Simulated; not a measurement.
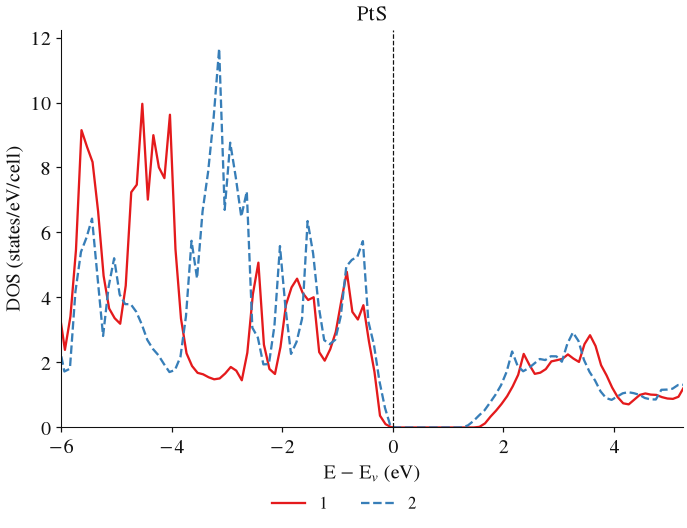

Total densities of states of PtS, space group P4_2/mmc (No. 131), 4 atoms in the cell (a = 3.494 Å, c = 6.116 Å (tetragonal axes)), by two methods on the same cell. Each is counted from its own valence-band top.

Which curve is which? The methods: PBEsol+U (4 eV), PBEsol+U (8 eV).

1 is PBEsol+U (8 eV); 2 is PBEsol+U (4 eV). PBEsol+U (8 eV) gives a gap of 1.51 eV and PBEsol+U (4 eV) gives a gap of 1.24 eV.

Settings. PBEsol+U (8 eV): Pt d U = 8 eV, all-electron LAPW, no spin polarisation, no spin-orbit coupling, 8×8×5 k mesh in the self-consistent step, Fermi-Dirac smearing of 0.05 eV. PBEsol+U (4 eV): Pt d U = 4 eV, all-electron LAPW, no spin polarisation, no spin-orbit coupling, 8×8×5 k mesh in the self-consistent step, Fermi-Dirac smearing of 0.05 eV.

Gaps are the smallest over all k points computed. U is the effective U less J, on atomic orbitals that reach past the spheres. An odd mesh through Γ misses points on the zone boundary, where band edges often lie. Spin-orbit coupling is left out, which matters for Pt. The cell comes from a database of computed structures, and whether it is the stable form of this composition wasn't checked.

Of two timed runs behind this (inputs of 4 atoms), the shorter needed 73 s of wall time and the longer 74 s, on 2 threads of Intel Xeon at 2.5 GHz (Skylake/Cascade Lake). Launch command: `dft run input.yaml --threads 2 --pin off --max-ram 8192MiB --backend cpu --events-out ev --progress --plain --runs-dir out`. The hosts were shared, and the program was a development build.
